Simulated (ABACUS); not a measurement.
## Single-point calculation, with input and output: BN (part 1 of 2)

- system: BN (F-43m, 2 atoms in the cell)
- method: Kohn-Sham DFT of a periodic cell, PBEsol, PseudoDojo NC SR 0.4.1 PBEsol standard, no spin polarisation (ABACUS 3.10.1)

The structure derives from a Materials Project entry.

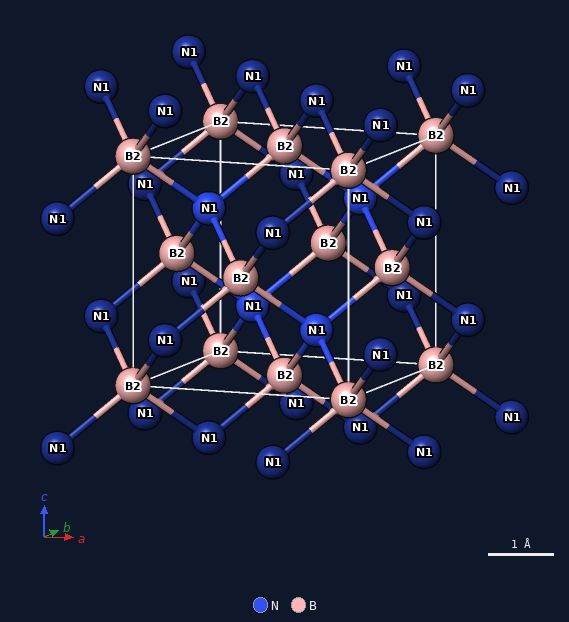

Fig. 1: The structure as given in the input (ball-and-stick view of the cell 4 times as large as that of the calculation, set on its symmetry axes, seen slightly off an axis; neighbours outside the cell are drawn fainter; atoms are numbered from 1 in the order of the input). An atom can appear more than once, as a periodic image. Near neighbours in the periodic cell (some may lie outside the picture): N has 4 B at 1.57 Å; B has 4 N at 1.57 Å.

## Key numbers

| quantity | value |
| --- | --- |
| outcome | converged |
| space group (tolerance 0.01 Å) | F-43m (216) |
| electrons treated | 8 |
| free energy | −363.8707 eV |
| Fermi energy | 14.449 eV |
| gap on the k-point mesh | 4.41 eV |
| pressure | −5.74 GPa |
| largest force (length of the vector) | under 0.001 eV/Å |
| hardware | 4 threads of Intel Xeon @ 2.50GHz (Skylake/Cascade Lake), 32 GiB of memory available, shared host |

## Remarks

The cell is under a tension of 5.7 GPa at this level, so it is not at its equilibrium volume.

## Input
```
INPUT_PARAMETERS
suffix              BN
calculation         scf
basis_type          pw
pseudo_dir          ./
symmetry            1
dft_functional      pbesol
ecutwfc             84
pseudo_rcut         7
nspin               1
nbands              8
ks_solver           dav
smearing_method     fd
smearing_sigma      0.00367493
scf_thr             1e-08
scf_nmax            100
mixing_type         broyden
mixing_beta         0.7
cal_force           1
cal_stress          1
kpar                4
```

## File STRU
```
ATOMIC_SPECIES
N 14.0070 N.upf
B 10.8100 B.upf

LATTICE_CONSTANT
1.8897261246

LATTICE_VECTORS
0.0000000000 1.8130010000 1.8130010000
1.8130010000 0.0000000000 1.8130010000
1.8130010000 1.8130010000 0.0000000000

ATOMIC_POSITIONS
Direct

N
0.0
1
0.2500000000 0.2500000000 0.2500000000 1 1 1

B
0.0
1
0.0000000000 0.0000000000 0.0000000000 1 1 1
```

## File KPT
```
K_POINTS
0
Gamma
13 13 13 0 0 0
```

Launch command:
```bash
OMP_NUM_THREADS=1 mpirun -np 4 abacus > log
```

## The program's output
```
ABACUS v3.10.1

               Atomic-orbital Based Ab-initio Computation at UStc

 ------------------------------------------------------------------------------------

 READING GENERAL INFORMATION
                           global_out_dir = OUT.BN/
                           global_in_card = INPUT
                               pseudo_dir = ./
                              orbital_dir =
                                    DSIZE = 4
                                    GSIZE = 1

 READING UNITCELL INFORMATION
                                    ntype = 2
                  lattice constant (Bohr) = 1.88973
              lattice constant (Angstrom) = 1

 READING ATOM TYPE 1
                               atom label = N
                      L=0, number of zeta = 1
                      L=1, number of zeta = 1
                      L=2, number of zeta = 1
             number of atom for this type = 1

 READING ATOM TYPE 2
                               atom label = B
                      L=0, number of zeta = 1
                      L=1, number of zeta = 1
                      L=2, number of zeta = 1
             number of atom for this type = 1

                        TOTAL ATOM NUMBER = 2
DIRECT COORDINATES
    atom                   x                   y                   z     mag                  vx                  vy                  vz
taud_N1            0.2500000000        0.2500000000        0.2500000000  0.0000        0.0000000000        0.0000000000        0.0000000000
taud_B1            0.0000000000        0.0000000000        0.0000000000  0.0000        0.0000000000        0.0000000000        0.0000000000

                          Volume (Bohr^3) = 80.4305
                             Volume (A^3) = 11.9186

 Lattice vectors: (Cartesian coordinate: in unit of a_0)
                   +0              +1.813              +1.813
               +1.813                  +0              +1.813
               +1.813              +1.813                  +0
 Reciprocal vectors: (Cartesian coordinate: in unit of 2 pi/a_0)
            -0.275786           +0.275786           +0.275786
            +0.275786           -0.275786           +0.275786
            +0.275786           +0.275786           -0.275786
 The esolver type has been set to : ksdft_pw

                PAO radial cut off (Bohr) = 7

 Read in pseudopotential file is N.upf
                     pseudopotential type = NC
          exchange-correlation functional = PBESOL
                 nonlocal core correction = 1
                        valence electrons = 5
                                     lmax = 1
                           number of zeta = 2
                     number of projectors = 4
                           L of projector = 0
                           L of projector = 0
                           L of projector = 1
                           L of projector = 1
                PAO radial cut off (Bohr) = 7

 Read in pseudopotential file is B.upf
                     pseudopotential type = NC
          exchange-correlation functional = PBESOL
                 nonlocal core correction = 1
                        valence electrons = 3
                                     lmax = 1
                           number of zeta = 2
                     number of projectors = 4
                           L of projector = 0
                           L of projector = 0
                           L of projector = 1
                           L of projector = 1
     initial pseudo atomic orbital number = 8

 SETUP THE ELECTRONS NUMBER
             electron number of element N = 5
       total electron number of element N = 5
             electron number of element B = 3
       total electron number of element B = 3
            AUTOSET number of electrons:  = 8
                           occupied bands = 4
                                   NBANDS = 8
                                   NLOCAL = 18

 SETUP THE PLANE WAVE BASIS
 energy cutoff for charge/potential (unit:Ry) = 336
            fft grid for charge/potential = [ 30, 30, 30 ]
                        fft grid division = [ 1, 1, 1 ]
        big fft grid for charge/potential = [ 30, 30, 30 ]
                                     nbxx = 27000
                                     nrxx = 27000

 SETUP PLANE WAVES FOR CHARGE/POTENTIAL
                    number of plane waves = 8363
                         number of sticks = 547

 PARALLEL PW FOR CHARGE/POTENTIAL
     PROC   COLUMNS(POT)             PW
        1            547           8363
 --------------- sum -------------------
        1            547           8363
                            number of |g| = 135
                                  max |g| = 30.1189
                                  min |g| = 0

----------- Double Check Mixing Parameters Begin ------------
mixing_type: broyden
mixing_beta: 0.7
mixing_gg0: 1
mixing_gg0_min: 0.1
mixing_ndim: 8
----------- Double Check Mixing Parameters End ------------

 LATTICE VECTORS: (CARTESIAN COORDINATE: IN UNIT OF A0)
                   +0              +1.813              +1.813
               +1.813                  +0              +1.813
               +1.813              +1.813                  +0
                       right hand lattice = 1
                                   NORM_A = 2.56397
                                   NORM_B = 2.56397
                                   NORM_C = 2.56397
                           ALPHA (DEGREE) = 60
                           BETA  (DEGREE) = 60
                           GAMMA (DEGREE) = 60

 The lattice vectors have been changed (STRU_SIMPLE.cif)

(for optimal symmetric configuration:)
                             BRAVAIS TYPE = 3
                     BRAVAIS LATTICE NAME = 03. Cubic F (face-centered)
                                    ibrav = 3
                                    IBRAV = 3
                                  BRAVAIS = FACE CENTERED CUBIC
                       LATTICE CONSTANT A = 3.626
Original cell was already a primitive cell.
                        ROTATION MATRICES = 48
              PURE POINT GROUP OPERATIONS = 24
                   SPACE GROUP OPERATIONS = 24
                                       C2 = 3
                                       C3 = 8
                                       C4 = 0
                                       C6 = 0
                                       S1 = 6
                                       S3 = 0
                                       S4 = 6
                                       S6 = 0
                              POINT GROUP = T_d
                                       C2 = 3
                                       C3 = 8
                                       C4 = 0
                                       C6 = 0
                                       S1 = 6
                                       S3 = 0
                                       S4 = 6
                                       S6 = 0
               POINT GROUP IN SPACE GROUP = T_d

 SETUP K-POINTS
                                    nspin = 1
                   Input type of k points = Monkhorst-Pack(Gamma)
                                   nkstot = 2197
                       right hand lattice = 1
(for reciprocal lattice: )
                             BRAVAIS TYPE = 2
                     BRAVAIS LATTICE NAME = 02. Cubic I (body-centered)
                                    ibrav = 2
                       right hand lattice = 1
(for k-lattice: )
                             BRAVAIS TYPE = 2
                     BRAVAIS LATTICE NAME = 02. Cubic I (body-centered)
                                    ibrav = 2
                       right hand lattice = 1
                        ROTATION MATRICES = 48
                               nkstot_ibz = 84
K-POINTS REDUCTION ACCORDING TO SYMMETRY
     IBZ    DIRECT_X    DIRECT_Y    DIRECT_Z  WEIGHT  ibz2bz
       1  0.00000000  0.00000000  0.00000000  0.0005       0
       2  0.07692308  0.07692308  0.07692308  0.0036       1
       3  0.15384615  0.15384615  0.15384615  0.0036       2
       4  0.23076923  0.23076923  0.23076923  0.0036       3
       5  0.30769231  0.30769231  0.30769231  0.0036       4
       6  0.38461538  0.38461538  0.38461538  0.0036       5
       7  0.46153846  0.46153846  0.46153846  0.0036       6
       8  0.07692308  0.07692308  0.00000000  0.0027      14
       9  0.15384615  0.15384615  0.07692308  0.0109      15
      10  0.23076923  0.23076923  0.15384615  0.0109      16
      11  0.30769231  0.23076923  0.30769231  0.0109      17
      12  0.38461538  0.38461538  0.30769231  0.0109      18
      13  0.46153846  0.46153846  0.38461538  0.0109      19
      14  0.46153846  0.46153846 -0.46153846  0.0109      20
      15  0.46153846  0.38461538  0.38461538  0.0109      21
      16  0.38461538  0.30769231  0.30769231  0.0109      22
      17  0.30769231  0.23076923  0.23076923  0.0109      23
      18  0.23076923  0.15384615  0.15384615  0.0109      24
      19  0.15384615  0.07692308  0.07692308  0.0055      25
      20  0.15384615  0.15384615  0.00000000  0.0027      28
      21  0.23076923  0.23076923  0.07692308  0.0109      29
      22  0.30769231  0.15384615  0.30769231  0.0109      30
      23  0.38461538  0.38461538  0.23076923  0.0109      31
      24  0.46153846  0.46153846  0.30769231  0.0109      32
      25 -0.38461538  0.46153846  0.46153846  0.0109      33
      26  0.38461538  0.38461538 -0.46153846  0.0109      34
      27  0.46153846  0.30769231  0.30769231  0.0109      35
      28  0.38461538  0.23076923  0.23076923  0.0109      36
      29  0.30769231  0.15384615  0.15384615  0.0055      37
      30  0.23076923  0.23076923  0.00000000  0.0027      42
[... 54 further k points ...]

                               nkstot now = 84
[... K-POINTS DIRECT COORDINATES: 84 rows ...]

           k-point number in this process = 21
       minimum distributed K point number = 21
[... stars of the k points ...]

[... K-POINTS CARTESIAN COORDINATES: 21 rows ...]

[... K-POINTS DIRECT COORDINATES: 21 rows ...]

 SETUP PLANE WAVES FOR WAVE FUNCTIONS
     energy cutoff for wavefunc (unit:Ry) = 84
              fft grid for wave functions = [ 30, 30, 30 ]
                    number of plane waves = 1639
                         number of sticks = 187
```
